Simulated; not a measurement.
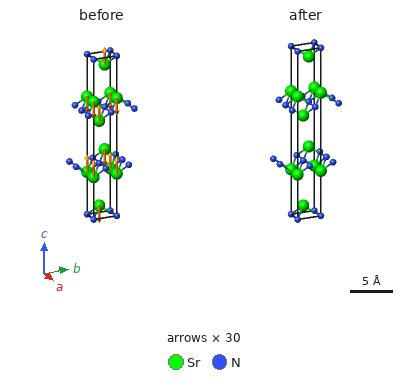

The structure of a crystal of Sr$_{2}$N (built on the Sr2N-type type) before (left) and after (right) a relaxation, at one scale. The orange arrows give the displacements (the part carried along by the change of the cell is left out), 30 times their true length.

The picture is a ball-and-stick view of the conventional cell (3 times the calculation's cell), seen slightly off an axis. Lengths and directions refer to the drawn axes.

Level of theory: DFT PBEsol, scalar-relativistic, plane waves, PAW. Set-up: plane-wave cutoff 420 eV; k-point mesh 10 × 10 × 10; occupations gaussian; smearing width 0.05 eV; no spin polarisation; cell and atoms relaxed; force threshold 0.01 eV/Å; at most 60 steps.

**Summarise the run.**

Over 5 accepted moves (8 points after the start) the energy falls by 12.6 meV per atom. Largest force component: 0.23 eV/Å at the start, 0.00023 eV/Å at the end. Pressure: 0.90 GPa at the start and 0.01 GPa at the end. The line search rejected the trial step at point 1 of the run. The SCF was repeated twice at an unchanged geometry on a basis and grid sized afresh for the cell, which shifted the energy by 1.6 meV per atom at most. The largest moves relative to the cell, 0.073 Å, are those of Sr atoms. N stays in place. Cell: a = b 3.775 → 3.790 Å (+0.4 %), c 19.654 → 20.637 Å (+5.0 %). Volume +5.9 %. Some distances before and after: N–Sr 2.571 → 2.577 Å. The space group stays R-3m (No. 166).

Timing: the PBEsol cell relaxation behind this (3 atoms in its input) took 44 s of wall time on 4 threads (processor not recorded). The program was a development build.
